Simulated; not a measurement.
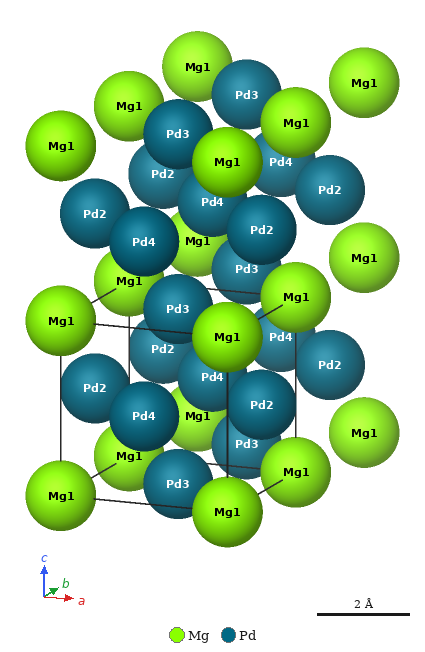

The starting point is a symmetric starting cell of MgPd3. The picture is a spheres-only view of the cell of the calculation, repeated 1 × 2 × 2 with one cell outlined, seen slightly off an axis.

Computed with DFT PBE, scalar-relativistic, plane waves, PAW. (plane-wave cutoff 420 eV; k-point mesh 10 × 10 × 10; occupations gaussian; smearing width 0.1 eV; no spin polarisation)

The variant: All lengths are scaled by −2.9 % (volume −8.4 %), the atoms keeping their fractional coordinates. No relaxation follows. The starting cell wasn't computed here and needn't be at equilibrium, so pressure and forces aren't due to the change alone.

### Predict the response.

Some distances before and after: Mg–Pd 2.783 → 2.703 Å, Pd–Pd 2.783 → 2.703 Å. The space group stays Pm-3m (No. 221). The pressure is 19.4 GPa (not all of it need come from the change, since the unchanged cell can be under pressure at this level too). All forces vanish by symmetry.

The changed structure in the same view:

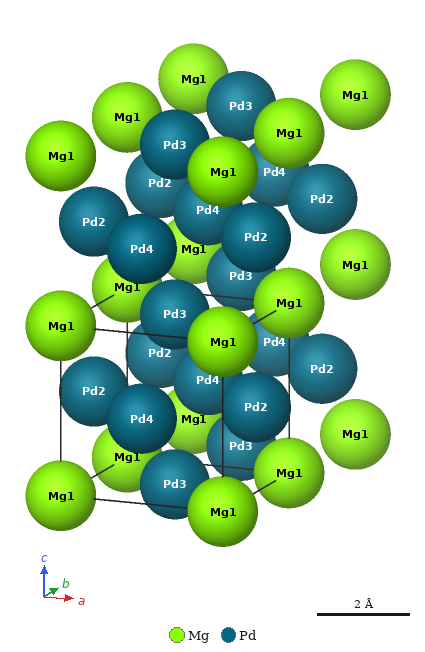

Timing: the PBE single point behind this (4 atoms in its input) took 4.9 s (wall time) on one thread (processor not recorded). The command was `dft run input.yaml --threads 1 --pin off --max-ram 1331MiB --backend cpu --events-out ev --progress --plain --runs-dir out`. The program was a development build.
